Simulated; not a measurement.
## Electronic structure of Ba₃Ti₃HO₇ (slab) in real space

```
CELL_PARAMETERS angstrom
3.96987 0.00000 0.00000
0.00000 5.61424 0.00000
0.00000 0.00000 24.61424
ATOMIC_POSITIONS crystal
Ba 0.50000 0.00000 0.34533
Ti 0.00000 0.50000 0.34533
O 0.50000 0.50000 0.34533
O 0.00000 0.25000 0.40235
O 0.00000 0.75000 0.40235
Ba 0.50000 0.50000 0.45424
Ti 0.00000 0.00000 0.45872
O 0.50000 0.00000 0.46169
O 0.00000 0.75132 0.52195
O 0.00000 0.24868 0.52195
Ba 0.50000 0.00000 0.56998
Ti 0.00000 0.50000 0.57103
O 0.50000 0.50000 0.59184
H 0.50000 0.50000 0.63206
```

Relaxed with some atoms or directions held in place (force components of up to 1.9 eV/Å remain); spin-polarised.

Theory: DFT PBEsol, scalar-relativistic, plane waves, PAW.

The density is the valence pseudo-density of a PAW calculation; it isn't the true density close to the nuclei.

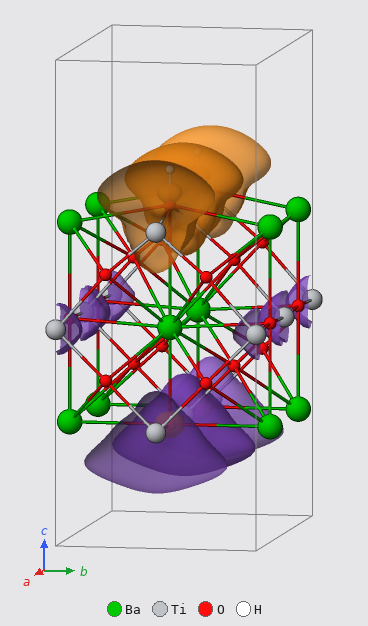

Figure 1. Isosurfaces of the spin density at +0.04 (orange) and −0.04 e/Å³ (purple), seen slightly off an axis. Sticks mark near contacts.

**Which atoms carry the moments, and with what signs?**

The largest spin moments sit on Ti: +0.5 μB and −0.7 μB in one cell of 14 atoms, with smaller moments on other sites: Ba (±0.08 μB) and Ti (up to −0.15 μB). The cell of the calculation (14 atoms) carries 0.2 μB of net spin moment.

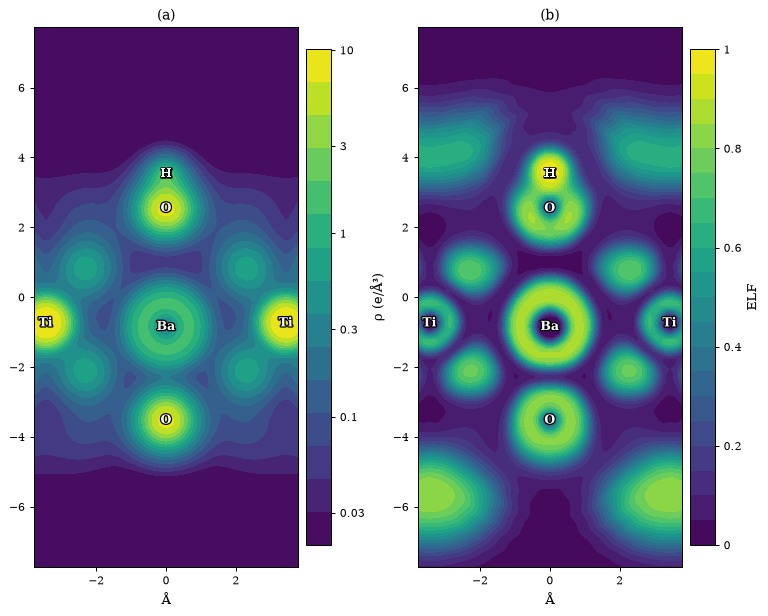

Figure 2. (a) valence charge density (pseudo); (b) ELF on the (110) plane of the calculation cell, a cut from vacuum to vacuum.

**Describe what can be read from this map.**

- Atoms in the plane: O, Ba, Ti and H.
- Atoms just off the plane (O, 0.8 Å away) can leave unmarked features too.
- O–H (0.99 Å): ρ at the midpoint is about 3.6 e/Å³; the ELF climbs to about 1 towards the hydrogen, as it does in any bond to H (an ordinary covalent bond to hydrogen).
- Ba–O (2.68 Å): the density is about 0.27 e/Å³ at the midpoint; the ELF is about 0.15 at the midpoint (no localised pair shows between them).
- The density dies away to nearly zero in the vacuum.
- The features right at Ba and Ti lie inside the PAW spheres, where the map follows smoothed inner orbitals and isn't to be read closely.

**Metal or insulator at this level of theory?**

It is metallic or semimetallic at this level of theory: no gap opens.

Timing: the PBEsol relaxation behind this (14 atoms in its input) took 4.7 min on 2 threads of Intel Xeon 6975P-C (Granite Rapids), with a peak memory of 1.4 GiB. Command: `dft run input.yaml --threads 2 --pin off --max-ram 5120MiB --backend cpu --events-out ev --progress --plain --runs-dir out`. The host was shared, so the time is rough. The program was a development build.
